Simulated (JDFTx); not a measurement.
## NaCl: 7 runs along one coordinate

System: NaCl (Pm-3m, 2 atoms in the cell).
Method: Kohn-Sham DFT of a periodic cell, PBEsol, PseudoDojo-SR-PBEsol-0.4.1-standard, no spin polarisation (JDFTx 1.7.0 (patched build)).

The 7 runs differ only in the geometry, by an even scaling of the cell at fixed fractional positions. The structure derives from a Materials Project entry.

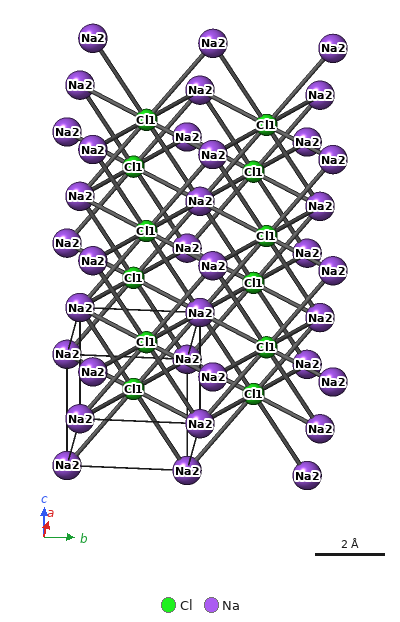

Figure 1. The structure of run 4 (ball-and-stick view of the cell of the calculation, repeated 2 × 2 × 3, seen at an oblique angle; atoms are numbered from 1 in the order of the input). An atom can appear more than once, as a periodic image.

### Input of run 4
```
lattice \
    6.6181799364     0.0000000000     0.0000000000 \
    0.0000000000     6.6181799364     0.0000000000 \
    0.0000000000     0.0000000000     6.6181799364
coords-type Lattice
ion Cl     0.5000000000     0.5000000000     0.5000000000 1
ion Na     0.0000000000     0.0000000000     0.0000000000 1

ion-species pseudo/Cl.upf
ion-species pseudo/Na.upf
elec-cutoff 44 352
elec-ex-corr gga-PBEsol
kpoint-folding 8 8 8
elec-smearing Fermi 0.0018374661
elec-n-bands 14
electronic-SCF nIterations 100 energyDiffThreshold 1e-09
electronic-minimize nIterations 30 energyDiffThreshold 1e-7
forces-output-coords Cartesian

dump-name run.$VAR
dump End Ecomponents EigStats BandEigs Kpoints Forces Stress
```

Command:
```bash
jdftx -c 1 -i NaCl.in -o NaCl.out
```

Run 3 differs from it as follows:
```diff
-    6.6181799364     0.0000000000     0.0000000000 \
-    0.0000000000     6.6181799364     0.0000000000 \
-    0.0000000000     0.0000000000     6.6181799364
+    6.5737612830     0.0000000000     0.0000000000 \
+    0.0000000000     6.5737612830     0.0000000000 \
+    0.0000000000     0.0000000000     6.5737612830
```

### Results, with one run withheld

```tsv
run	volume per atom (Å³)	free energy per atom, from the lowest run given (meV)	pressure (GPa)	gap on the mesh (eV)
1	20.189	0.31	0.43	4.05
2	20.619	0.00	−0.19	3.97
3	21.048	?	?	?
4	21.478	3.86	−1.22	3.84
5	21.907	7.72	−1.65	3.78
6	22.337	12.65	−2.03	3.72
7	22.766	18.54	−2.37	3.67
```

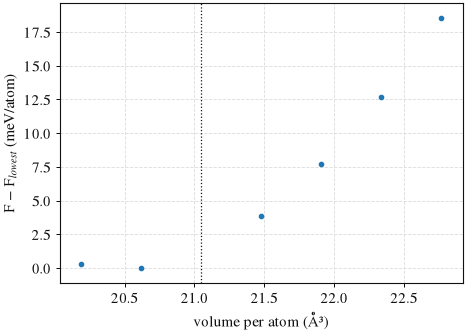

Figure 2. Free energy per atom of the runs given; the dotted line marks run 3.

Fit the runs given and predict run 3.

A cubic polynomial in V^(−2/3) (the Birch–Murnaghan form), fitted to the 6 runs given, misses them by at most 0.01 meV per atom. With x = V^(−2/3) − 0.12926 Å⁻², it reads F = 4.1773 − 1962.9 x + 2.2329e+05 x² + 6.6049e+05 x³ (meV per atom). At run 3 it gives 1.24 meV per atom, and the run itself gives 1.24. The slope of the fit gives a pressure −dF/dV of −0.73 GPa there, and the run prints −0.73 GPa. The fit has its minimum at 20.484 Å³ per atom, where V d²F/dV² gives 28.8 GPa: the bulk modulus at this level, since symmetry fixes the shape and the positions. The gap on the mesh goes, without turning, from 4.05 eV in run 1 to 3.67 eV in run 7; run 3 has 3.91 eV. These are gaps of this functional on this mesh, which can miss the band edges; they aren't the measured gap.

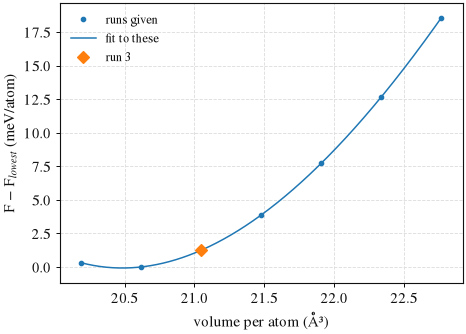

Figure 3. The fit and the withheld run.

### Some lines of the output (run 3)
```
[...]
unit cell volume = 284.081
     Etot =      -60.7776097174545598
        F =      -60.7776097174545598
	HOMO-LUMO gap: +0.143511
	Optical gap  : +0.162496 at state 0 ( [ +0.000000 +0.000000 +0.000000 ] spin 0 )
```

Timing: 7 timed runs behind this (PBEsol equation of state; inputs of 2 atoms) took 31 to 53 s of wall time each (median 33 s), on one thread of Intel Xeon 6975P-C (Granite Rapids). The hosts were shared, so the times are rough.
